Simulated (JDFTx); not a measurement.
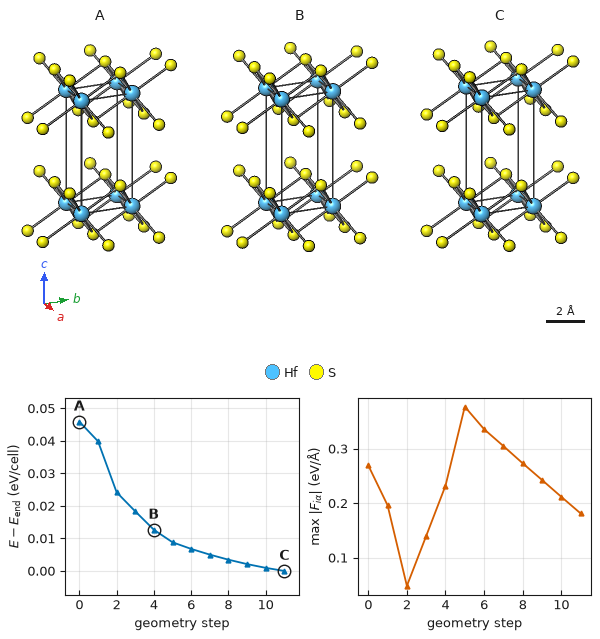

Frames of a relaxation of solid HfS2 (set up in P-3m1), marked on the history of the run. A ball-and-stick model of the cell of the calculation, seen slightly off an axis.

The run lets cell and atoms move.

The calculation used Kohn-Sham DFT of a periodic cell, RPBE, PseudoDojo-SR-PBE-0.5-standard (JDFTx 1.7.0 (patched build)).

Input
```
include HfS2.lattice
coords-type Lattice
include HfS2.ionpos

ion-species pseudo/Hf.upf
ion-species pseudo/S.upf
elec-cutoff 29 232
elec-ex-corr gga-x-rpbe gga-c-pbe
kpoint-folding 8 8 5
elec-smearing Fermi 0.0018374661
elec-n-bands 18
electronic-SCF nIterations 100 energyDiffThreshold 1e-09
electronic-minimize nIterations 30 energyDiffThreshold 1e-7
forces-output-coords Cartesian
lattice-minimize nIterations 40 energyDiffThreshold 1e-6

dump-name run.$VAR
dump End Ecomponents EigStats BandEigs Kpoints Forces Stress ElecDensity Dtot KEdensity
```

Launched with:
```bash
jdftx -c 1 -i HfS2.in -o HfS2.out
```

Describe the path.

The run was cut off at its time limit before it had confirmed the relaxation, so the last structure need not be the relaxed one. The energy falls by 45.9 meV per cell of the calculation in 11 geometry steps. The largest force component goes from 0.27 to 0.18 eV/Å. The pressure goes from 3.82 to −0.86 GPa. The largest moves relative to the cell, 0.038 Å, are those of S atoms. Hf stays in place. Cell: a = b 3.640 → 3.719 Å (+2.2 %), c 6.056 → 6.243 Å (+3.1 %). Volume +7.6 %. Among the contacts that change: Hf–S 2.541 → 2.583 Å. The space group stays P-3m1 (No. 164). From step 0 to 4: volume +3.9 %, energy −33.3 meV per cell of the calculation. From step 4 to 11: S atoms move most (0.04 Å), volume +3.6 %, energy −12.7 meV per cell of the calculation.

| step | E − E(0), meV/atom | largest force component, eV/Å | pressure, GPa | volume, Å³/atom |
| --- | --- | --- | --- | --- |
| 0 | 0.00 | 0.2695 | 3.82 | 23.157 |
| 1 | -2.01 | 0.1963 | 3.36 | 23.227 |
| 2 | -7.24 | 0.0484 | 1.73 | 23.533 |
| 3 | -9.20 | 0.1400 | 0.98 | 23.747 |
| 4 | -11.09 | 0.2322 | 0.10 | 24.061 |
| 5 | -12.37 | 0.3771 | -1.47 | 24.800 |
| 6 | -13.05 | 0.3358 | -1.27 | 24.766 |
| 7 | -13.63 | 0.3049 | -1.18 | 24.795 |
| 8 | -14.15 | 0.2733 | -1.10 | 24.828 |
| 9 | -14.60 | 0.2427 | -1.02 | 24.862 |
| 10 | -14.99 | 0.2118 | -0.94 | 24.894 |
| 11 | -15.31 | 0.1813 | -0.86 | 24.928 |

Time and hardware: the RPBE cell relaxation behind this (3 atoms in its input) was stopped at its time limit after 37 min of wall time on one thread of Intel Xeon Platinum 8375C (Ice Lake). The host was shared, so the time is rough.
